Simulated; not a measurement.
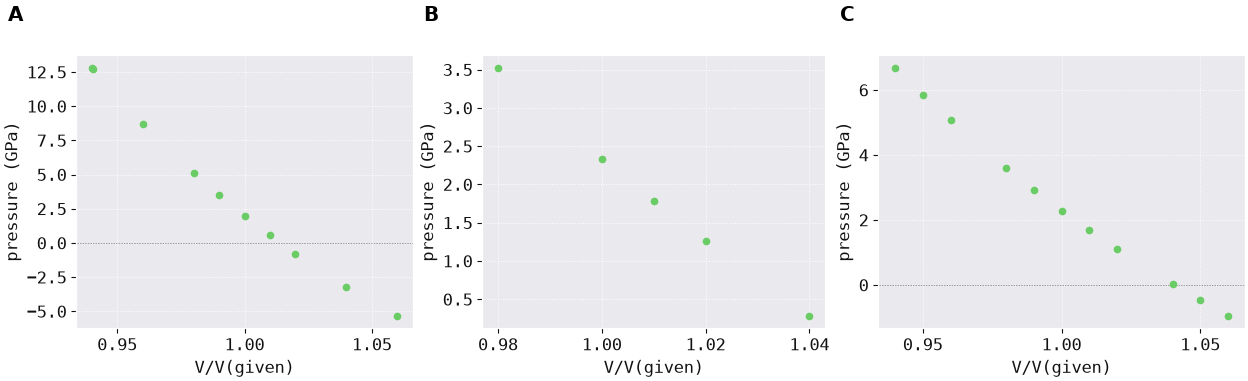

Each panel shows the pressure against V/V(given) for one of these solids: Au, P6_3/mmc (No. 194), 17.8 Å³/atom; PbS, Fm-3m (No. 225), 26.1 Å³/atom; PbSe, Fm-3m (No. 225), 28.7 Å³/atom.

Method: periodic Kohn-Sham DFT of a crystal at fixed atoms, scaled to the stated factor times the given cell; pressure positive in compression. Level: PBE, no spin-orbit coupling.

Question: Which panel belongs to which solid?

Answer: A is Au (pressure from −5.3 GPa to 12.8 GPa); B is PbSe (pressure from 0.287 GPa to 3.523 GPa); C is PbS (pressure from −0.942 GPa to 6.680 GPa).

For Au, limits of the calculation: field gradient without spin-orbit coupling on heavy atoms; no gap: field gradients move with the k mesh; no spin-orbit coupling on heavy atoms; the atomic fractions, and in a volume scan the shape, are frozen while scaling, which makes layered, chain and framework solids too stiff.

For PbS, limits of the calculation: no spin-orbit coupling on heavy atoms; small gap, it may come from the mesh.

For PbSe, limits of the calculation: no spin-orbit coupling on heavy atoms; small gap, it may come from the mesh; the volumes run don't bracket the minimum of the energy, so any equilibrium value is extrapolated.

Cost: 26 timed runs behind this (inputs of 2 atoms) took 2.8 to 16 s of wall time each (median 3.8 s), on one thread of various Arm Neoverse and Intel Xeon processors. Launch command: `dft run input.yaml --threads 1 --pin off --max-ram 3072MiB --backend cpu --events-out ev --progress --plain --runs-dir out`. The hosts were shared with other jobs. The program was a development build.
